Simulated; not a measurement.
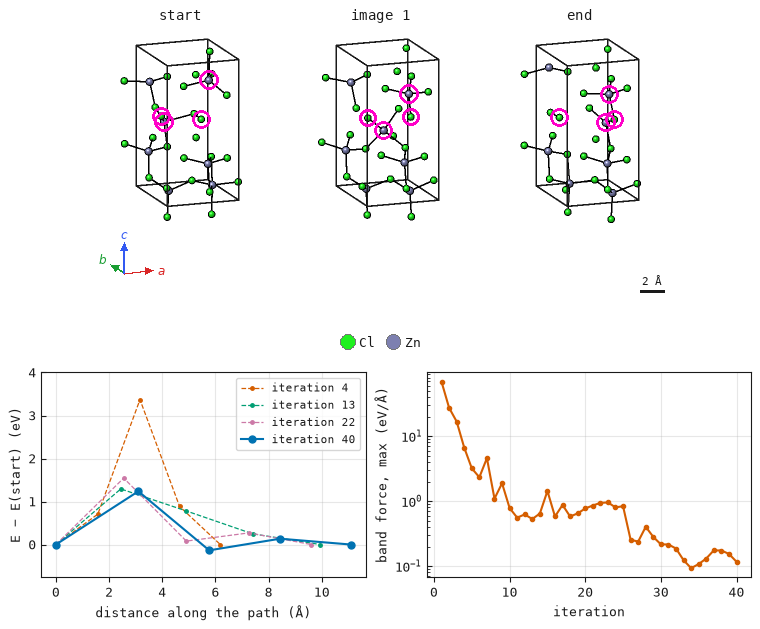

A search for the minimum-energy path of a defect cell of composition Zn₇Cl₁₆ with a Zn vacancy (23 atoms in the cell) by the nudged elastic band. Images are numbered from 0 (start) to 4 (end). The plot follows the band through its iterations. Style: ball-and-stick. Shown: the simulation cell (origin moved), slightly off an axis. The atoms that move most are ringed. Bonds to atoms that aren't drawn are left out.

The calculation used DFT, PAW plane waves, PBE. Settings: plane-wave cutoff 420 eV; k-point mesh 2 × 2 × 1; cold smearing 0.15 eV; 3 movable images; climbing image; force threshold 0.05 eV/Å; iteration limit 40.

Question: How did the profile develop, and is the result final?

Answer: The result isn't final. The band hadn't converged when the run stopped after 40 iterations. The largest component of the band force went from 69 to 0.12 eV/Å. The barrier read from it is provisional: over the last two iterations the highest image moved from 1.28 eV to 1.24 eV. The first iteration put the highest image at 27.70 eV. Relative to the start the highest point is image 1 at +1.24 eV and the end lies at 0.00 eV, but the profile dips to −0.13 eV at image 2 on the way, so there may be more than one step; on an unconverged band the side maxima are provisional.

Limits of the set-up: the periodic images lie only 6.4 Å apart, so the values are limited by the cell's size.

Timing: the run behind this (23 atoms in its input) lasted 21 min of wall time on 4 threads of Intel Xeon Platinum 8175M (Skylake/Cascade Lake), with a peak memory of 2.4 GiB. Launch command: `dft run input.yaml --threads 4 --pin off --max-ram 8192MiB --backend cpu --events-out ev --progress --plain --runs-dir out`. The host was shared, and the program was a development build.
